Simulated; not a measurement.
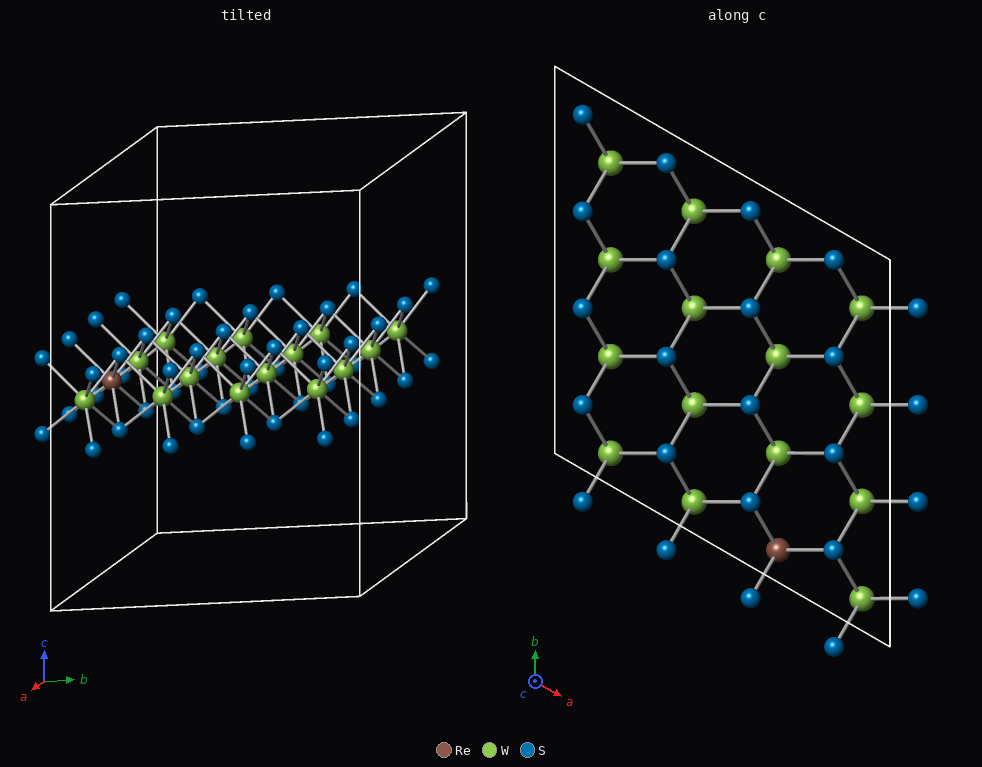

Shown here is a ball-and-stick view of the crystal, taken slightly off an axis and along the c axis. The simulation cell is outlined; an atom on or near a face, edge or corner is repeated at each equivalent position. Some neighbours outside the box are added. Cell: a = 12.639 Å, b = 12.639 Å, c = 16.939 Å, α = 90.00°, β = 90.00°, γ = 120.00°.

Summary of the structure:

This is ReW$_{15}$S$_{32}$. With Z = 1, the cell contains 1 Re, 15 W, 32 S. Each Re atom is coordinated by six S in a trigonal prismatic arrangement at about 2.4 Å. About every W there are six S in a trigonal prismatic arrangement at about 2.4 Å. Some metal-metal contacts may not be counted. The numbers of neighbours within bonding distance are S 3. Some metal-metal contacts may not be counted. The contacts within bonding distance build ReW15S32 layers parallel to (001).

Origin of the cell: a structure listed in the Materials Project, repeated into a supercell with a point defect put in. The atoms were relaxed in a fixed cell with DFT PBE+D3(BJ), scalar-relativistic, plane waves, PAW.

Time and hardware: the PBE+D3(BJ) relaxation behind this (48 atoms in its input) took 3 min of wall time on 4 threads of Intel Xeon 6975P-C (Granite Rapids), with a peak memory of 8.2 GiB. Command: `dft run input.yaml --threads 4 --pin off --max-ram 10240MiB --backend cpu --events-out ev --progress --plain --runs-dir out`. The host was shared, and the program was a development build.
